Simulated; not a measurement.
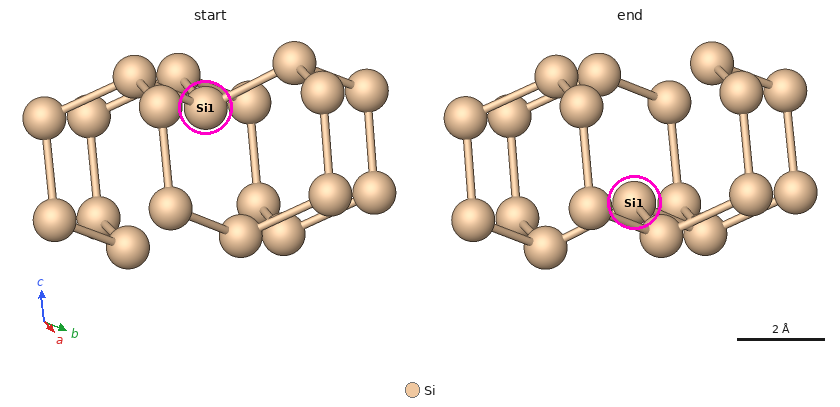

The two relaxed end points of a path for a defect cell of composition Si (31 atoms in the cell). A ball-and-stick model of the atoms within 4.7 Å of the middle of the path, seen slightly off an axis. The moving atom is ringed, with any periodic copies. Bonds to atoms that aren't drawn are left out.

Theory: DFT PBE, scalar-relativistic, plane waves, PAW.

Run with plane-wave cutoff 420 eV; k-point mesh 2 × 2 × 2; Gaussian smearing 0.02 eV; 5 movable images; climbing image.

**Predict the minimum-energy path and its barrier.**

The barrier is about 0.43 eV in both directions, with image 3 at the top; the ends have the same energy. A Si atom travels furthest, 2.21 Å from end to end, along −c, on a straight line. At the highest image its nearest neighbour (Si) is 2.77 Å away, against 2.37 Å at the start, and the surrounding atoms stand up to 0.16 Å off the mean of their end positions. Breaking: 3 Si–Si (2.37 → 3.74 Å). Forming: 3 Si–Si (3.74 → 2.37 Å). The band converged in 5 iterations, with a climbing image at the top.

Energies of the converged images:

| image | path (Å) | E (eV) |
| --- | --- | --- |
| 0 | 0.00 | 0.000 |
| 1 | 0.40 | 0.076 |
| 2 | 0.81 | 0.280 |
| 3 | 1.21 | 0.427 |
| 4 | 1.62 | 0.280 |
| 5 | 2.02 | 0.076 |
| 6 | 2.42 | 0.000 |

The geometry at the top of the path:

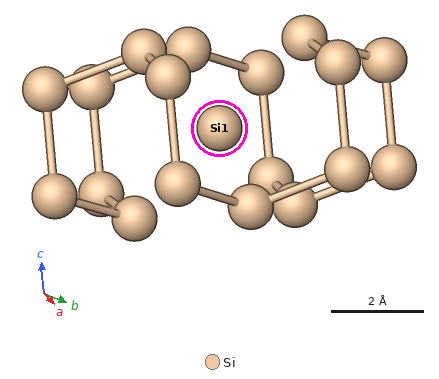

The run took 4.5 min on 8 threads of Intel(R) Xeon(R) Processor @ 2.50GHz (Skylake/Cascade Lake), on a shared host, peak memory 3.7 GiB.
